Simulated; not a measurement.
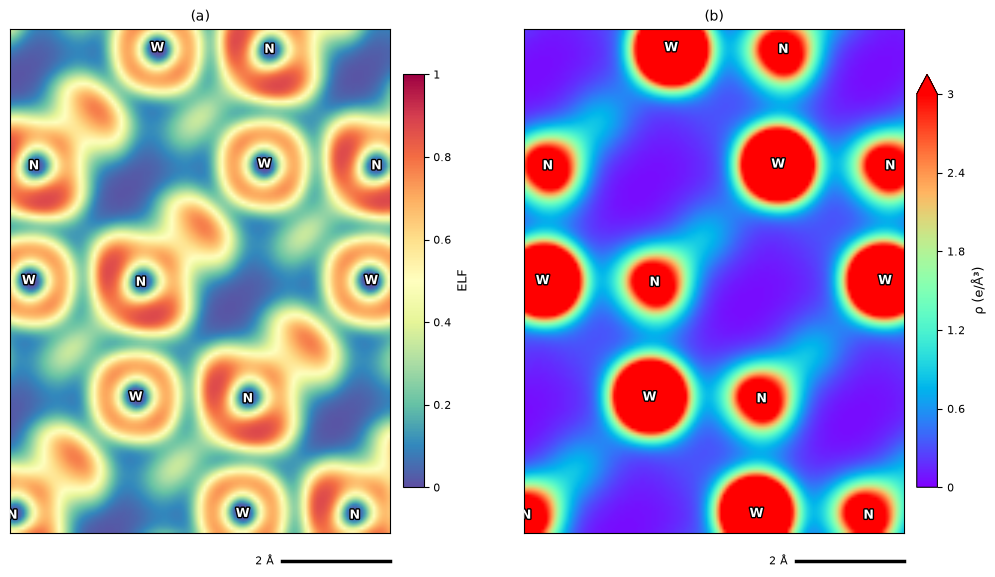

*WN2. (a) electron localisation function; (b) valence pseudo-density on the (111) plane of the conventional cell.*

Space group Amm2; a structure from a database of computed crystals, not necessarily the ambient phase; changed on purpose from its base cell (mode 4 frozen in at +0.000 Å, normal strain along x +0.0467); not relaxed (largest force 0.5 eV/Å); computed pressure about −14 GPa in this cell.

These are results of DFT PBEsol, scalar-relativistic, plane waves, PAW, not measurements.

The density is the valence pseudo-density of a PAW calculation; it isn't the true density close to the nuclei.

The calculation's input:

```
crystal:
  lattice:
    - [3.0311500536, 0.0, 0.0]
    - [-1.5155750268, 2.5079325013, 0.0]
    - [0.0, 0.0, 3.8891751299]
  atoms:
    - { symbol: W, position: [0.6666666667, 0.3333333333, 0.5] }
    - { symbol: "N", position: [1.0, 0.0, 0.8187719385] }
    - { symbol: "N", position: [1.0, 0.0, 0.1812280615] }
basis:
  ecutwfc: 520.0
kpoints:
  mp_grid: { grid: [12, 12, 8] }
hamiltonian:
  xc: pbesol
scf:
  occupations: { method: gaussian, width: 0.05 }
output:
  forces: true
  stress: true
  eigenvalues: true
  write_density: true
  write_potential: true
  elf: true
  volumetric_format: npy
```

Command:

```sh
dft run input.yaml --threads 1 --pin off --max-ram 2048MiB --backend cpu --events-out ev --progress --plain --runs-dir out
```

Below, planes, directions and counts refer to the conventional cell (a = 3.89 Å, b = 3.03 Å, c = 5.02 Å, α = 90.00°, β = 90.00°, γ = 90.00°).

> What does the map show?

Atoms in the plane: W and N. Atoms just off the plane (N, 0.8 Å away) can leave unmarked features too. W–N (2.08 Å): ρ is about 0.82 e/Å³ halfway; the ELF peaks at about 0.85 in the valence shell of N, 0.7 Å from its nucleus, and is about 0.30 at the midpoint. W–W (2.93 Å): the density is about 0.33 e/Å³ at the midpoint; the ELF is about 0.30 at the midpoint. W–N (2.13 Å): ρ at the midpoint is about 0.73 e/Å³; the ELF peaks at about 0.85 in the valence shell of N, 0.6 Å from its nucleus, and is about 0.25 at the midpoint. Between the atoms the lowest density in this plane is 0.05 e/Å³. The features right at W lie inside the PAW spheres, where the map follows smoothed inner orbitals and isn't to be read closely.

> Does the calculation give a band gap?

It is gapped, with a Kohn–Sham gap of 1.0 eV at the computed k-points, an upper bound to the gap of this method.

Run time: the PBEsol single point behind this (3 atoms in its input) took 13 s of wall time on one thread of AMD EPYC 7R43 (Zen 3), with a peak memory of 0.47 GiB. The host was shared, and the program was a development build.
